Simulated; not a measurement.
Crystal: InP, coordinates from a relaxation with DFT PBEsol, scalar-relativistic, plane waves, PAW.

```
In P
1.0
     4.14994    0.00000    0.00000
    -2.07497    3.59395    0.00000
     0.00000    0.00000    6.81033
In P
2 2
Direct
  0.66667 0.33333 0.49969
  0.33333 0.66667 0.99969
  0.66667 0.33333 0.87431
  0.33333 0.66667 0.37431
```

**What does its first Brillouin zone look like, and which path through it is standard?**

It has a primitive hexagonal lattice (hP; extended symbol hP2). The zone is a hexagonal prism in its combinatorial type: 8 faces (6 with 4 edges, 2 with 6 edges), 18 edges, 12 vertices. Path: Γ–M–K–Γ–A–L–H–A | L–M | H–K.

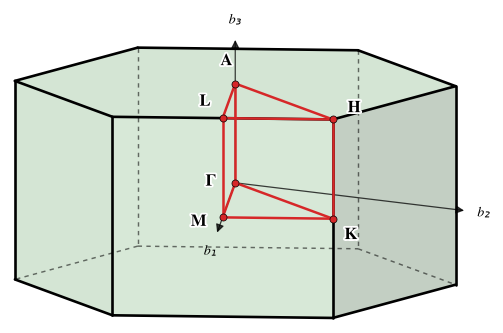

Labels and path follow the convention of Hinuma et al. (2017), as computed by seekpath; the arrows show the directions of the reciprocal primitive vectors b₁, b₂, b₃, in which coordinates are given; lengths include the factor 2π.

```
point   k₁   k₂   k₃  length of k (1/Å)
    Γ    0    0    0              0.000
    A    0    0  1/2              0.461
    K  1/3  1/3    0              1.009
    H  1/3  1/3  1/2              1.110
    M  1/2    0    0              0.874
    L  1/2    0  1/2              0.988
```

The PBEsol cell relaxation behind this (8 atoms in its input) took 79 s of wall time on one thread of Intel Xeon Platinum 8259CL (Skylake/Cascade Lake), with a peak memory of 0.64 GiB. Command: `dft run input.yaml --threads 1 --pin off --max-ram 2560MiB --backend cpu --events-out ev --progress --plain --runs-dir out`. The host was shared, and the program was a development build.
